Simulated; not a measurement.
```cif
data_structure
_symmetry_space_group_name_H-M 'P 1'
_symmetry_Int_Tables_number 1
_cell_length_a 5.0423
_cell_length_b 5.0423
_cell_length_c 5.0423
_cell_angle_alpha 90.000
_cell_angle_beta 90.000
_cell_angle_gamma 90.000
_cell_volume 128.20
loop_
_atom_site_label
_atom_site_type_symbol
_atom_site_fract_x
_atom_site_fract_y
_atom_site_fract_z
_atom_site_occupancy
Mg1 Mg 0.15571 0.34429 0.65571 1
Mg2 Mg 0.34429 0.65571 0.15571 1
Mg3 Mg 0.65571 0.15571 0.34429 1
Mg4 Mg 0.84429 0.84429 0.84429 1
Pt1 Pt 0.85337 0.64663 0.35337 1
Pt2 Pt 0.64663 0.35337 0.85337 1
Pt3 Pt 0.35337 0.85337 0.64663 1
Pt4 Pt 0.14663 0.14663 0.14663 1
```

Space group P2_13; the calculation finds a residual pressure of about 4 GPa at this fixed cell. Spin-orbit coupling, left out here, splits and shifts the levels of such heavy elements, by tenths of an eV up to several eV. The cell comes from a database of computed structures, not from a measurement.

All numbers below come from an electronic-structure code, DFT PBE, scalar-relativistic, plane waves, PAW.

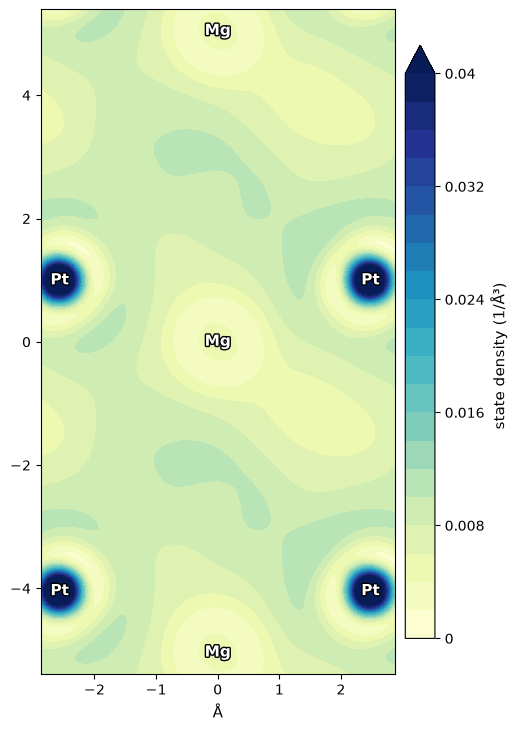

MgPt. Density of the Kohn–Sham states from −8.5 to −5.7 eV about the Fermi level (the lower third of the occupied valence band), scaled to one electron a cell: a map on the (010) plane of the conventional cell.

Core electrons are frozen (PAW), so the fields are smoothed inside the atomic spheres.

**Describe these states.**

Projected on a minimal set of atomic orbitals (Löwdin), they are Pt 6s (55 %), Mg 3s (35 %) and Pt 5d (10 %).
In space (atomic cells sized by Bader volumes) the density divides as Pt about 90 % and Mg about 10 %. The two measures disagree here: the projection uses a minimal set of atomic orbitals, while the spatial cells share out diffuse density by volume.

Cost of the run: 37 s on 2 threads of Arm Neoverse V1, with other jobs on the host, peak memory 0.66 GiB.
